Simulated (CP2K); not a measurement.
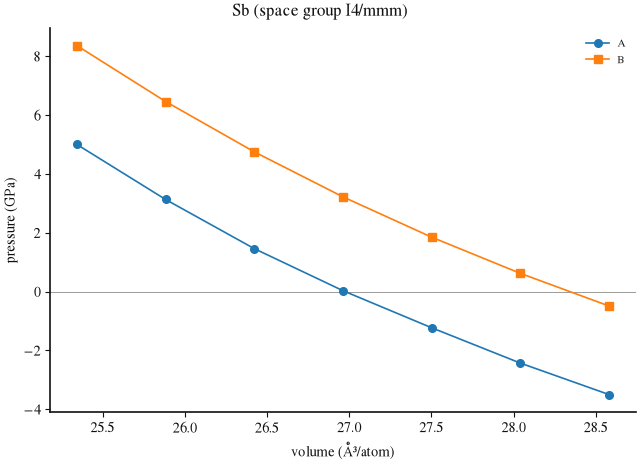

The picture above shows the pressure against volume, with one curve for each functional, for Sb (space group I4/mmm). The labels are replaced by letters. In alphabetical order the cases are: PBE; PBEsol + D4.

Computed with CP2K 2026.2: DFT in Gaussian orbitals with a plane-wave density, no spin polarisation; energies at scaled volumes of the given cell, shape and fractions fixed, counted from the fit's minimum, third-order Birch-Murnaghan fit. All runs: no spin polarisation.

k mesh 12×12×12; potentials GTH PBE with UZH TZVP basis; density cutoff 6123 eV.

**Which letter stands for which functional?**

A: PBEsol + D4; B: PBE.

Limits of the calculation: the atomic fractions, and in a volume scan the shape, are frozen while scaling, which makes layered, chain and framework solids too stiff.

Wall-clock times: PBE equation of state, 1.7 min; PBEsol+D4 equation of state, 1.8 min. They ran on one thread of Intel Xeon Platinum 8488C (Sapphire Rapids). Each time covers all that its run computed. The hosts were shared with other jobs.
